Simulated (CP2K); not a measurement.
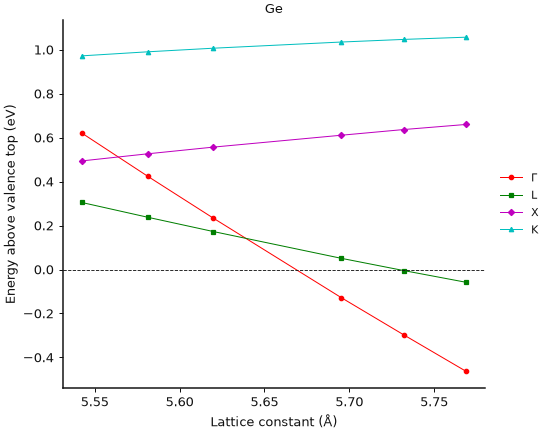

Lowest conduction level at each named k point, counted from the valence-band top at Γ. A negative value at Γ means that the s-like level, then filled, lies under the p-like triplet: the bands are inverted and there is no gap.

System: diamond-type Ge, space group Fd-3m (No. 227), 2 atoms in the primitive cell. The cell is scaled uniformly. CP2K 2026.2; PBEsol, POTENTIAL_UZH Ge GTH-PBE-q4; TZVP-MOLOPT-PBE-GTH basis, no spin polarisation, no spin-orbit coupling, 8×8×8 k mesh, Fermi-Dirac smearing of 0.026 eV.

How does each level move from a = 5.542 Å to a = 5.769 Å?

Answer. Γ falls by 1.08 eV, L falls by 0.37 eV, X rises by 0.17 eV and K rises by 0.09 eV.

Where does the gap at Γ close?

Answer. The gap at Γ closes near a = 5.669 Å, by interpolation; on the side of negative values the bands are inverted.

What are the deformation potentials dE/d ln V?

Answer. Straight lines against ln V have slopes of −9.0 eV at Γ, −3.0 eV at L, +1.4 eV at X and +0.7 eV at K.

The values:
```
       cell  Γ (eV)  L (eV)  X (eV)  K (eV)
a = 5.542 Å    0.62    0.31    0.49    0.97
a = 5.581 Å    0.42    0.24    0.53    0.99
a = 5.620 Å    0.23    0.17    0.56    1.01
a = 5.695 Å   −0.13    0.05    0.61    1.03
a = 5.732 Å   −0.30   −0.01    0.64    1.05
a = 5.769 Å   −0.46   −0.06    0.66    1.06
```

The potentials were made for another functional. The basis of atomic orbitals isn't converged, which shifts gaps and empty levels. Spin-orbit coupling is left out, which matters for Ge. LDA, GGA and most meta-GGA functionals understate gaps. Measured Ge has an indirect gap, with the conduction bottom at L. Measured Ge has a positive gap at its own volume; this functional understates it.

Cost: 6 timed runs behind this (PBEsol single point; inputs of 2 atoms) needed 6.6 to 11 s of wall time each (median 9.6 s), on 2 threads of Arm Neoverse V1. Launch command: `OMP_NUM_THREADS=2 cp2k.psmp -i ge_eos.inp -o ge_eos.out`. The hosts were shared with other jobs.
